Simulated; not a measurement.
Consider TiAl3 (slab).

Input file:

```
crystal:
  lattice:
    - [3.8453468587, 0.0, 0.0]
    - [0.0, 3.8453468587, 0.0]
    - [0.0, 0.0, 32.7785119906]
  atoms:
    - { symbol: Al, position: [0.5, 0.0, 0.3355857033] }
    - { symbol: Al, position: [0.0, 0.5, 0.3355857033] }
    - { symbol: Ti, position: [0.5, 0.5, 0.401351422] }
    - { symbol: Al, position: [0.0, 0.0, 0.401351422] }
    - { symbol: Al, position: [0.0, 0.5, 0.4671171407] }
    - { symbol: Al, position: [0.5, 0.0, 0.4671171407] }
    - { symbol: Ti, position: [0.0, 0.0, 0.5328828593] }
    - { symbol: Al, position: [0.5, 0.5, 0.5328828593] }
    - { symbol: Al, position: [0.5, 0.0, 0.598648578] }
    - { symbol: Al, position: [0.0, 0.5, 0.598648578] }
    - { symbol: Ti, position: [0.5, 0.5, 0.6644142967] }
    - { symbol: Al, position: [0.0, 0.0, 0.6644142967] }
basis:
  ecutwfc: 420
kpoints:
  mp_grid: { grid: [9, 9, 1] }
hamiltonian:
  xc: pbe
scf:
  occupations: { method: gaussian, width: 0.1 }
output:
  forces: true
  stress: true
  eigenvalues: true
  write_density: true
  write_potential: true
  elf: true
  volumetric_format: npy
efield:
  axis: 3
  dipole_correction: true
  ramp_width: 0.04
```

Run with:

```sh
dft run input.yaml --threads 1 --pin off --max-ram 2560MiB --backend cpu --events-out ev --progress --plain --runs-dir out
```

Not relaxed (largest force component 0.5 eV/Å); computed without spin polarisation.

Method: DFT PBE, scalar-relativistic, plane waves, PAW.

What will maps of the valence pseudo-density and electron localisation function show?

Answer. Al–Al (2.89 Å): ρ is about 0.2 e/Å³ halfway; the ELF peaks at about 0.65 between the atoms.
Ti–Al (2.89 Å): ρ is about 0.2 e/Å³ halfway; the ELF is about 0.40 at the midpoint.

Does the calculation give a band gap?

Answer. It has no gap at the Fermi level in this calculation.

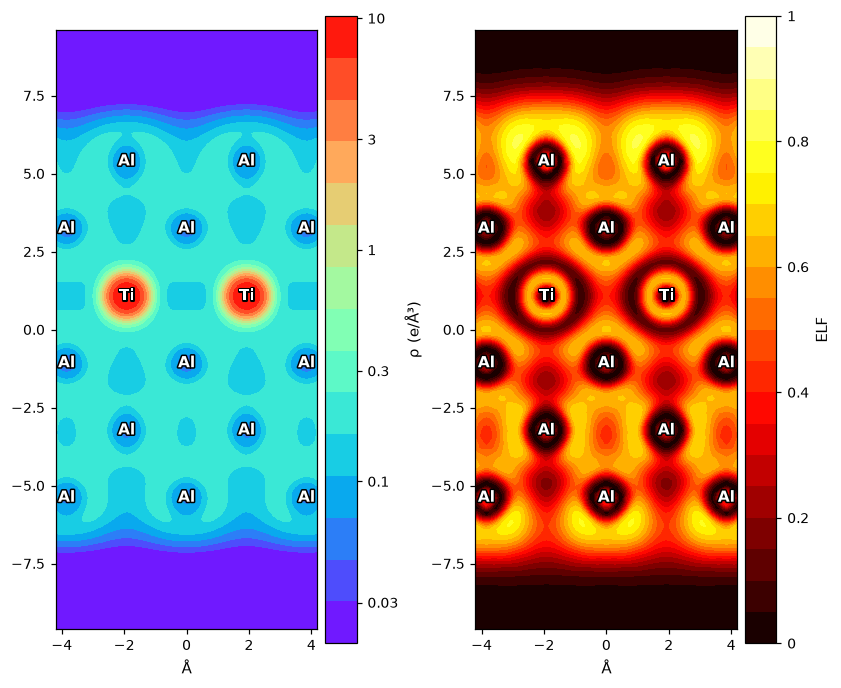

Computed valence pseudo-density and electron localisation function on the (010) plane of the calculation cell, a cut from vacuum to vacuum, in this order. 

Run time: the PBE single point behind this (12 atoms in its input) needed 53 s on one thread of virtual AMD Turin (Zen 5), with a peak memory of 0.71 GiB. The host was shared, and the program was a development build.
